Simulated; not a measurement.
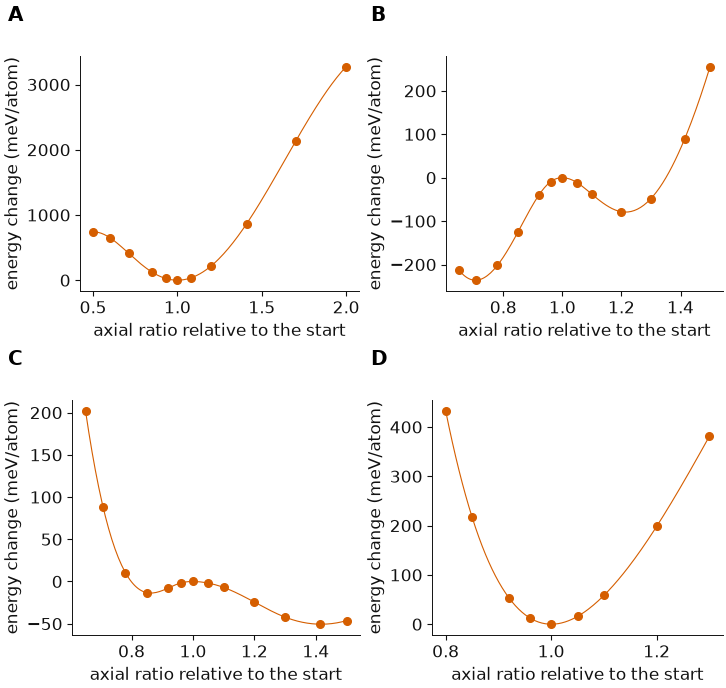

Each panel shows the energy change against relative axial ratio for one of these solids: AlGaAs₂, R3m (No. 160), 22.8 Å³/atom, path axial; MgO, Fm-3m (No. 225), 9.4 Å³/atom, path trigonal; Ta, Fm-3m (No. 225), 18.8 Å³/atom, path tetragonal; Ti, Im-3m (No. 229), 17.7 Å³/atom, path tetragonal.

Method: deformation of a crystal at fixed volume, lengths along the axis scaled against those across it, fractional coordinates fixed, by plane-wave density functional theory with PAW datasets, free energies less that of the undisturbed cell, pressure positive in compression; scalar-relativistic. Level: PBEsol, no spin polarisation.

> Which panel belongs to which solid?

A is MgO (energy change from 0 meV/atom to 3274 meV/atom); B is Ta (energy change from −236 meV/atom to 256 meV/atom); C is Ti (energy change from −51 meV/atom to 202 meV/atom); D is AlGaAs₂ (energy change from 0 meV/atom to 433 meV/atom).

For AlGaAs₂, limits of the calculation: gap closes along the scan on a mesh chosen for the insulator; reference crystal is not relaxed; the atomic fractions, and in a volume scan the shape, are frozen while scaling, which makes layered, chain and framework solids too stiff.

For MgO, limits of the calculation: gap closes along the scan on a mesh chosen for the insulator; no spin polarisation, a magnetic state may lie lower.

For Ta, limits of the calculation: reference crystal is not relaxed.

For Ti, limits of the calculation: reference crystal is not relaxed.

Timing: 46 of the runs behind this (PBEsol single point) took 1.2 to 40 s of wall time each (median 8.4 s), on one thread of various Arm Neoverse and Intel Xeon processors. Launch command: `dft run input.yaml --threads 1 --pin off --max-ram 2560MiB --backend cpu --events-out ev --progress --plain --runs-dir out`. The hosts were shared, and the program was a development build.
